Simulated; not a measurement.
## Mending a single-point calculation on TiO2

System: TiO2 (P1, 12 atoms in the cell).
Method of run 1: DFT, PBE, dispersion d3bj, plane waves, PAW, PAW set soft_1, Ueff = 40 eV on Ti d, no spin polarisation.

The structure derives from a Materials Project entry. Some settings of this run were made unusual or wrong on purpose. Text and figures count atoms from 1; the logs count them from 0 in places.

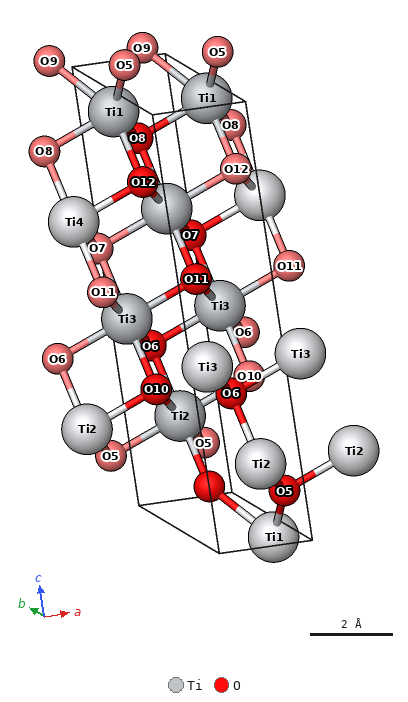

Fig. 1: The structure (ball-and-stick view of the cell of the calculation, seen slightly off an axis; neighbours outside the cell are drawn fainter; atoms are numbered from 1 in the order of the input).

**Input, run 1**
```yaml
crystal:
  lattice:
    - [1.4862023626, -2.5741780023, 0.0]
    - [1.4862023626, -0.8580593341, -4.8692577686]
    - [9.6603153568, 4.7193263377, -2.4346288843]
  atoms:
    - { symbol: Ti, position: [0.0, -0.475025, 0.95005] }
    - { symbol: Ti, position: [0.5, -0.100025, 0.20005] }
    - { symbol: Ti, position: [0.0, -0.225025, 0.45005] }
    - { symbol: Ti, position: [0.5, -0.350025, 0.70005] }
    - { symbol: O, position: [0.9006209969, 0.1486812566, 0.1001534995] }
    - { symbol: O, position: [0.4006209969, 0.0236812566, 0.3501534995] }
    - { symbol: O, position: [0.9006209969, -0.1013187434, 0.6001534995] }
    - { symbol: O, position: [0.4006209969, -0.2263187434, 0.8501534995] }
    - { symbol: O, position: [0.5993790032, 0.7762687434, 0.0499465005] }
    - { symbol: O, position: [0.0993790032, 0.6512687434, 0.2999465005] }
    - { symbol: O, position: [0.5993790032, 0.5262687434, 0.5499465005] }
    - { symbol: O, position: [0.0993790032, 0.4012687434, 0.7999465005] }
basis:
  ecutwfc: 520.0
kpoints:
  mp_grid: { grid: [9, 6, 3] }
hamiltonian:
  xc: pbe
  pseudopotentials: { kind: paw, paw: { folder: soft_1 } }
  dispersion: d3bj
  hubbard: { sites: [{ species: Ti, l: d, u_eff: 40.0 }] }
scf:
  occupations: { method: gaussian, width: 0.05 }
  max_iter: 75
output:
  forces: true
  eigenvalues: true
  stress: true
```

Command:
```bash
dft run input.yaml --threads 2 --pin off --max-ram 4096MiB --backend cpu --events-out ev --progress --plain --runs-dir out
```

Hardware: 2 threads of Arm Neoverse N1, 98 GiB of memory available, shared host.

**Output, shortened to warnings, some set-up lines, iterations and results (run 1)**
```
Basis set: ecut = 520 eV, 4053 PW (Γ), exchange–correlation on 48×80×180 points (8 copies of the dense FFT grid, shifted against one another)
Symmetry: 1 space group operations
k-points: 82 of 162 (time reversal used)
Initial density: superposition of atomic densities (chi_scale 0.1, normalization cell, long waves of neutral atoms under a Hubbard term (reshape's long-wave potential 0.07 eV rms, cloud 2.26 Å wide))
[...]
SCF iter   1: F=—  HF=-14471.488725 eV  |F-HF|=—  |Δ(HF+E_count)|=         —  Δρ=1.99e-1  dr2=6.63e1  ethr=3.10e-3  ⟨swp⟩=11.4  Hψ=25956  notcnv=0  defer=141
SCF iter   2: F=—  HF=-14463.376033 eV  |F-HF|=—  |Δ(HF+E_count)|=    8.11e0  Δρ=7.18e-2  dr2=7.10e0  ethr=3.10e-3  ⟨swp⟩=6.7  Hψ=15951  notcnv=0  defer=549
SCF iter   3: F=—  HF=-14465.053886 eV  |F-HF|=—  |Δ(HF+E_count)|=    1.68e0  Δρ=2.73e-2  dr2=1.09e0  ethr=3.10e-3  ⟨swp⟩=7.9  Hψ=13832  notcnv=0  defer=570
SCF iter   4: F=—  HF=-14465.315182 eV  |F-HF|=—  |Δ(HF+E_count)|=   2.61e-1  Δρ=9.04e-3  dr2=8.42e-2  ethr=1.14e-3  ⟨swp⟩=8.3  Hψ=12795  notcnv=0  defer=587
SCF iter   5: F=—  HF=-14465.313427 eV  |F-HF|=—  |Δ(HF+E_count)|=   1.76e-3  Δρ=5.25e-3  dr2=2.98e-2  ethr=8.78e-5  ⟨swp⟩=5.7  Hψ=12033  notcnv=0  defer=573
SCF iter   6: F=—  HF=-14465.309858 eV  |F-HF|=—  |Δ(HF+E_count)|=   3.57e-3  Δρ=9.62e-4  dr2=1.26e-3  ethr=3.11e-5  ⟨swp⟩=4.1  Hψ=9587  notcnv=0  defer=562
SCF iter   7: F=—  HF=-14465.310633 eV  |F-HF|=—  |Δ(HF+E_count)|=   7.75e-4  Δρ=5.73e-4  dr2=3.58e-4  ethr=1.31e-6  ⟨swp⟩=3.7  Hψ=12085  notcnv=0  defer=557
SCF iter   8: F=—  HF=-14465.310653 eV  |F-HF|=—  |Δ(HF+E_count)|=   2.00e-5  Δρ=1.87e-4  dr2=4.67e-5  ethr=3.73e-7  ⟨swp⟩=3.6  Hψ=9791  notcnv=0  defer=555
SCF iter   9: F=—  HF=-14465.310780 eV  |F-HF|=—  |Δ(HF+E_count)|=   1.27e-4  Δρ=4.21e-5  dr2=2.05e-6  ethr=4.87e-8  ⟨swp⟩=3.9  Hψ=12644  notcnv=0  defer=550
SCF iter  10: F=—  HF=-14465.310785 eV  |F-HF|=—  |Δ(HF+E_count)|=   4.76e-6  Δρ=2.03e-5  dr2=4.24e-7  ethr=2.13e-9  ⟨swp⟩=4.5  Hψ=12491  notcnv=0  defer=548
SCF iter  11: F=—  HF=-14465.310785 eV  |F-HF|=—  |Δ(HF+E_count)|=   3.84e-7  Δρ=1.60e-5  dr2=2.55e-7  ethr=1.04e-10  ⟨swp⟩=35.8  Hψ=56764  notcnv=0
SCF iter  12: F=-14465.310785 eV  HF=-14465.310785 eV  |F-HF|=7.39e-10  |Δ(HF+E_count)|=   1.61e-8  Δρ=4.11e-6  dr2=1.79e-8  ethr=1.04e-10  ⟨swp⟩=6.0  Hψ=25499  notcnv=0
SCF 1 converged in 12 iterations: F = -14465.310785 eV  dr2 = 1.79e-8
SCF converged after 12 iterations
Free energy (F): -14465.310785 eV
Harris-Foulkes:  -14465.310785 eV  (|F-HF|=7.39e-10)
Internal energy: -14465.310785 eV  (E = F + TS)
E sigma→0 (E₀):  -14465.310785 eV
Fermi energy:    11.629656 eV
--- Per-component energies (eV) ---
  E_band       = -1122.819808
  E_kinetic    = 2474.867283
  E_local      = -8295.447905  (includes V_loc(G=0)·N_el)
  E_nonlocal   = 607.364413
  E_hartree    = 3192.648524
  E_xc         = -1053.425189
  E_vxc        = -1332.634136  (∫ρ·V_xc dr)
  E_hubbard    = 33.635146  (on-site DFT+U / exact-exchange correction)
  E_vhub       = 30.458537  (the Hubbard potential's part of the band-sum identity)
  E_paw        = -5437.739179  (= ΣΔE_a)
  E_vpaw       = -992.724438  (= ΣTr[D̂ρ^β])
  E_aug_tail   = 0.001677  (compensation charges beyond the density's cutoff)
  E_ewald      = -5984.801805
  E_disp       = -2.413750  (pairwise vdW)
  E_smearing   = -0.000000  (= −TS)
  E_closure    = -0.000000  (closes the sum)
  Σ components = -14465.310785   (vs F -14465.310785, Δ=0.00e0)
--- Forces (eV/Å), atoms counted from 1 ---
  atom   1  Ti     6.64491429     3.41149746    -2.76869434
  atom   2  Ti    -3.67676968    -2.30882679     2.96408505
  atom   3  Ti    -0.43996654    -0.25418992     0.06493932
  atom   4  Ti    -0.63210580    -0.34435297    -0.26931335
  atom   5  O     -1.56910515    -0.61337999    -3.85979802
  atom   6  O      0.12414990     0.08018131    -2.35234228
  atom   7  O      0.17132185     0.10059849    -2.15986949
  atom   8  O     -1.70137247    -0.33870330    -0.31979356
  atom   9  O     -0.15786651    -0.42144679     2.05061450
  atom  10  O      0.54637712     0.31746595     1.97568199
  atom  11  O      0.26335918     0.14906072     2.23048443
  atom  12  O      0.42713672     0.22211168     2.44400540
  max |Σ_I F_I| component: 7.29e-5 eV/Å
--- Stress (GPa, compression-positive) ---
       75.233774      -4.586206       2.109264
       -4.586206      78.282564       1.468898
        2.109264       1.468898      19.885925
  P = ⅓ Tr σ = 57.8008 GPa (578.008 kbar)
Occupation matrices written to [file]
```

What went wrong, and how is the input to be mended?

Answer. The input was spoiled on purpose: an enormous or negative U (`hamiltonian.hubbard`). Such a U lies far outside the physical range. The program still converged; that alone doesn't make its numbers results for the intended system.

A run of the same system that converges differs from this input as follows (lines with − go, lines with + come):
```diff
-  hubbard: { sites: [{ species: Ti, l: d, u_eff: 40.0 }] }
-  max_iter: 75
```

**Output, shortened to warnings, some set-up lines, iterations and results (run 2)**
```
Basis set: ecut = 520 eV, 4053 PW (Γ), exchange–correlation on 48×80×180 points (8 copies of the dense FFT grid, shifted against one another)
Symmetry: 1 space group operations
k-points: 82 of 162 (time reversal used)
Initial density: superposition of atomic densities (chi_scale 0.1, normalization cell, long waves kept (reshape's long-wave potential 0.07 eV rms))
[...]
SCF iter   1: F=—  HF=-14555.283538 eV  |F-HF|=—  |Δ(HF+E_count)|=         —  Δρ=5.91e-2  dr2=8.94e0  ethr=3.10e-3  ⟨swp⟩=5.6  Hψ=17200  notcnv=0
SCF iter   2: F=—  HF=-14554.366157 eV  |F-HF|=—  |Δ(HF+E_count)|=   9.17e-1  Δρ=4.72e-2  dr2=4.40e0  ethr=3.10e-3  ⟨swp⟩=2.0  Hψ=8418  notcnv=0  defer=274
SCF iter   3: F=—  HF=-14554.026369 eV  |F-HF|=—  |Δ(HF+E_count)|=   3.40e-1  Δρ=4.74e-2  dr2=4.57e0  ethr=3.10e-3  ⟨swp⟩=2.2  Hψ=8031  notcnv=0  defer=183
SCF iter   4: F=—  HF=-14553.562980 eV  |F-HF|=—  |Δ(HF+E_count)|=   4.63e-1  Δρ=1.49e-2  dr2=5.61e-1  ethr=3.10e-3  ⟨swp⟩=2.2  Hψ=7457  notcnv=0  defer=244
SCF iter   5: F=—  HF=-14553.502723 eV  |F-HF|=—  |Δ(HF+E_count)|=   6.03e-2  Δρ=6.44e-3  dr2=9.40e-2  ethr=5.84e-4  ⟨swp⟩=2.4  Hψ=5953  notcnv=0  defer=197
[... 7 lines ...]
SCF iter  13: F=—  HF=-14553.539494 eV  |F-HF|=—  |Δ(HF+E_count)|=   1.27e-6  Δρ=3.88e-5  dr2=2.69e-6  ethr=5.98e-9  ⟨swp⟩=2.0  Hψ=6598  notcnv=0  defer=116
SCF iter  14: F=—  HF=-14553.539495 eV  |F-HF|=—  |Δ(HF+E_count)|=   2.85e-7  Δρ=1.15e-5  dr2=2.43e-7  ethr=2.80e-9  ⟨swp⟩=2.0  Hψ=6353  notcnv=0  defer=116
SCF iter  15: F=—  HF=-14553.539495 eV  |F-HF|=—  |Δ(HF+E_count)|=   2.21e-7  Δρ=1.13e-5  dr2=2.16e-7  ethr=1.04e-10  ⟨swp⟩=11.0  Hψ=18665  notcnv=0
SCF iter  16: F=-14553.539495 eV  HF=-14553.539495 eV  |F-HF|=1.77e-8  |Δ(HF+E_count)|=   9.77e-9  Δρ=5.27e-6  dr2=4.99e-8  ethr=1.04e-10  ⟨swp⟩=3.0  Hψ=17124  notcnv=0
SCF 1 converged in 16 iterations: F = -14553.539495 eV  dr2 = 4.99e-8
SCF converged after 16 iterations
Free energy (F): -14553.539495 eV
Harris-Foulkes:  -14553.539495 eV  (|F-HF|=1.77e-8)
Internal energy: -14553.539495 eV  (E = F + TS)
E sigma→0 (E₀):  -14553.539495 eV
Fermi energy:    7.578112 eV
--- Per-component energies (eV) ---
  E_band       = -1035.470042
  E_kinetic    = 2455.561413
  E_local      = -8544.068865  (includes V_loc(G=0)·N_el)
  E_nonlocal   = 647.736875
  E_hartree    = 3371.321939
  E_xc         = -1038.464756
  E_vxc        = -1313.912015  (∫ρ·V_xc dr)
  E_paw        = -5458.412120  (= ΣΔE_a)
  E_vpaw       = -1023.425795  (= ΣTr[D̂ρ^β])
  E_aug_tail   = 0.001574  (compensation charges beyond the density's cutoff)
  E_ewald      = -5984.801805
  E_disp       = -2.413750  (pairwise vdW)
  E_smearing   = -0.000000  (= −TS)
  E_closure    = 0.000000  (closes the sum)
  Σ components = -14553.539495   (vs F -14553.539495, Δ=0.00e0)
--- Forces (eV/Å), atoms counted from 1 ---
  atom   1  Ti     1.81237226     2.66283124    -2.67724089
  atom   2  Ti    -2.17849586    -1.26064670     1.92421969
  atom   3  Ti    -0.68156386    -0.39308200    -0.04375876
  atom   4  Ti    -0.81947764    -0.49446548    -0.02956162
  atom   5  O     -0.80345987    -0.89140996    -2.77217440
  atom   6  O      0.44430869     0.22330705    -0.00980566
  atom   7  O      0.43072412     0.23242881    -0.00995169
  atom   8  O     -0.41436980     0.06156932     1.78384071
  atom   9  O      1.13087843    -0.86507366     2.19643614
  atom  10  O      0.28283670     0.05677043    -0.27974437
  atom  11  O      0.25858756     0.17274020     0.05057578
  atom  12  O      0.53760897     0.49502452    -0.13292578
  max |Σ_I F_I| component: 9.09e-5 eV/Å
--- Stress (GPa, compression-positive) ---
       -1.648946      -4.662029       0.630104
       -4.662029      -3.722109       1.123564
        0.630104       1.123564      -7.369664
  P = ⅓ Tr σ = -4.2469 GPa (-42.469 kbar)
```

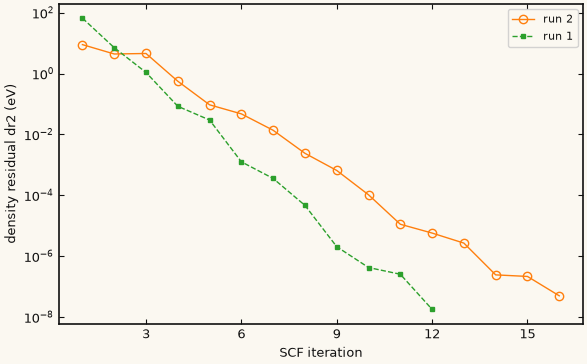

Fig. 2: Convergence of the two runs: density residual dr2 against the SCF iteration. Run 2 takes 16 iterations in all, and run 1 takes 12.

**The two runs side by side**

| quantity | run 1 | run 2 |
| --- | --- | --- |
| outcome | converged | converged |
| free energy per atom (eV) | −1205.4426 | −1212.7950 |
| gap on the mesh (eV) | 1.74 | 1.00 |
| pressure (GPa) | 57.80 | −4.25 |
| largest force (eV/Å) | 7.966 | 4.188 |
| SCF iterations | 12 | 16 |
| irreducible k-points | 82 | 82 |
| plane waves at Γ | 4053 | 4053 |
| wall time (shared host) | 3.5 min | 2.4 min |

The total energies belong to different models, so their difference says nothing on which is more stable or more accurate. The gap on the mesh goes from 1.74 to 1.00 eV. The pressure goes from 57.80 to −4.25 GPa. The largest force goes from 7.966 to 4.188 eV/Å. U penalises partly filled orbitals: filled states of the shell move down and empty ones up, so the larger U gives the wider gap. The SCF takes 16 iterations against 12. On the same kind of shared host run 2 took about 0.67 times as long.
